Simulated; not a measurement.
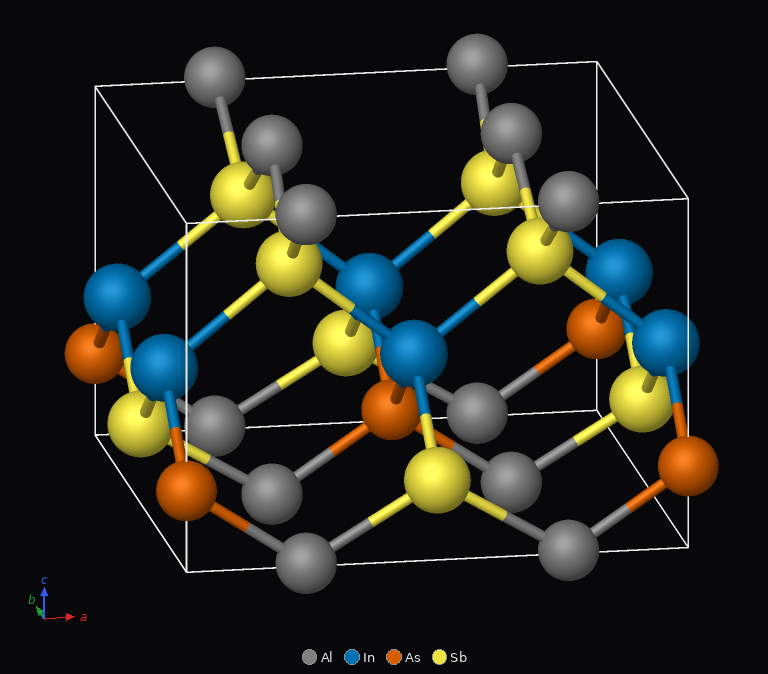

Structure drawing (ball-and-stick), viewed slightly off an axis. The conventional unit cell is outlined; an atom on or near a face, edge or corner is repeated at each equivalent position.

Size of the cell: a = 8.88 Å, b = 8.93 Å, c = 6.32 Å, α = 90.00°, β = 90.00°, γ = 90.00°.

The composition is Al$_{2}$In$_{2}$Sb$_{3}$As.

### Give the crystal system and centring.

Base-centred orthorhombic.

### Determine the space group.

Cmm2 (No. 35), with Al on 4d, In on 4e, As on 2a, Sb on 2b and Sb on 4c.

### What lies around Sb?

Two Al and two In in a tetrahedral arrangement (about 2.7 Å to Al, 2.8 Å to In).

### Describe the bonded network.

The bonds build a three-dimensional framework.

Starting structure: a structure listed in the Materials Project, with elements exchanged, so it need not be a known form of the compound. Earlier steps of the study may have refined or changed the cell and positions. The program was used for an electronic-structure calculation on it.

Timing: the run behind this (8 atoms in its input, 3 SCF iterations) took 97 s on one thread of Intel Xeon 6975P-C (Granite Rapids), with a peak memory of 0.8 GiB. The host was shared, and the program was a development build.
